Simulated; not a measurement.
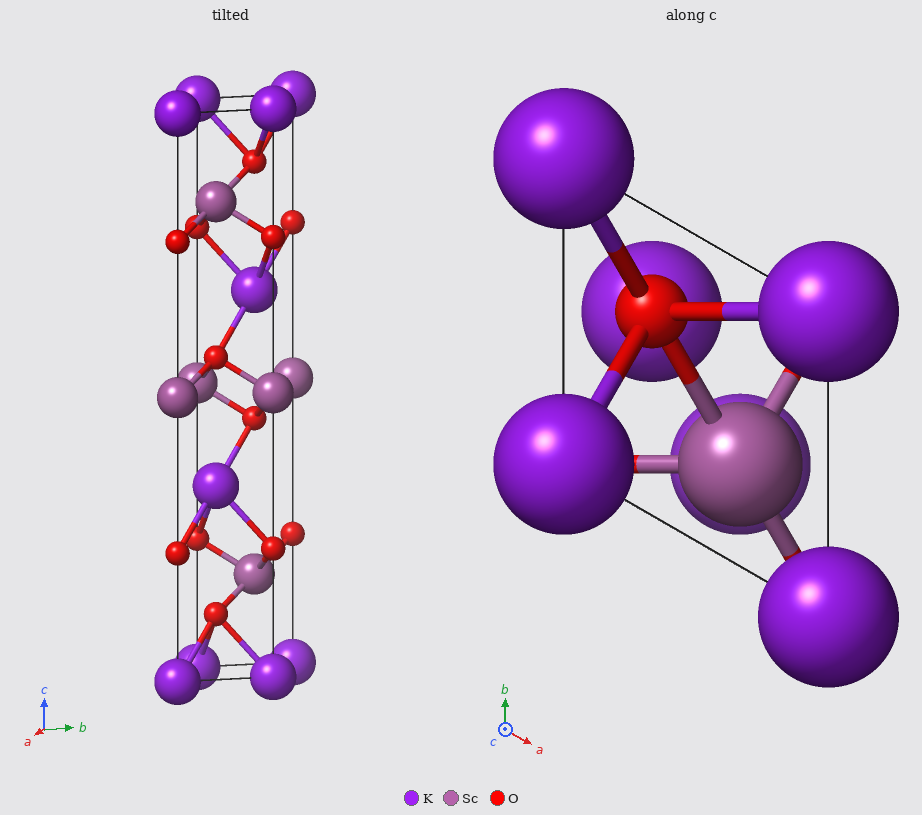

Shown here is a ball-and-stick view of the crystal, taken slightly off an axis and along the c axis. The parallelepiped is the conventional unit cell. Cell: a = 3.24 Å, b = 3.24 Å, c = 18.45 Å, α = 90.00°, β = 90.00°, γ = 120.00°.

Its origin is a structure listed in the Materials Project. Earlier steps of the study may have refined or changed the cell and positions. The program was used for an electronic-structure calculation on it.

Question: Explain the picture.

Answer: This is KScO2. It takes space group R-3m (No. 166) on a rhombohedral (trigonal R) lattice. Counting shared atoms by their share gives 3 K, 3 Sc, 6 O, or 12 atoms. Each K atom is coordinated by six O at about 2.7 Å. Sc bonds to six O in a distorted octahedral arrangement at about 2.2 Å. O sits among three Sc and three K in a distorted octahedral arrangement (about 2.2 Å to Sc, 2.7 Å to K). With all bonds counted the structure is a three-dimensional framework. Leaving out the bonds to K, what remains is ScO2 layers parallel to (001).

The calculation: unnamed code, DFT PBE, scalar-relativistic, plane waves, PAW, with E_cut = 420 eV, k-points about 0.25 Å⁻¹ apart, Gaussian smearing of 0.02 eV, no spin polarisation.

Question: What does the calculation say: metal or gapped?

Answer: An insulator at this level, with a gap of 3.66 eV, indirect.

Question: What charge does Bader's analysis assign to each element?

Answer: K +0.79 e; Sc +1.99 e; O -1.39 e.

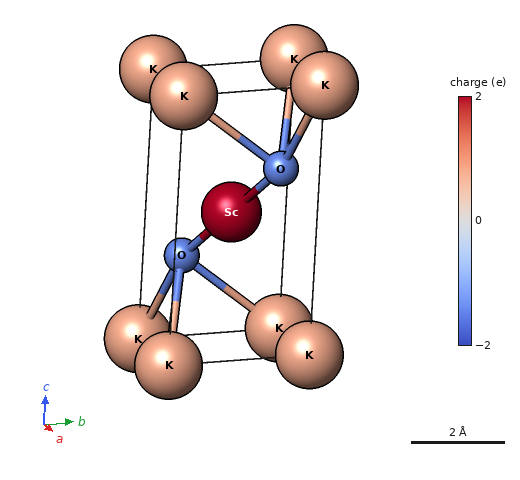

The atoms coloured by those charges. The run's cell of 4 atoms is drawn in a reduced setting, so axes and origin can differ from the first picture.

Question: Has the structure come to rest?

Answer: Yes. All forces vanish to within 0.01 eV/Å. The pressure is 0.0 GPa, close to zero.

Timing: the PBE single point behind this (4 atoms in its input) took 49 s of wall time on one thread of Arm Neoverse V1. Launch command: `dft run input.yaml --threads 1 --pin off --max-ram 2560MiB --backend cpu --events-out ev --progress --plain --runs-dir out`. The host was shared, so the time is rough. The program was a development build.
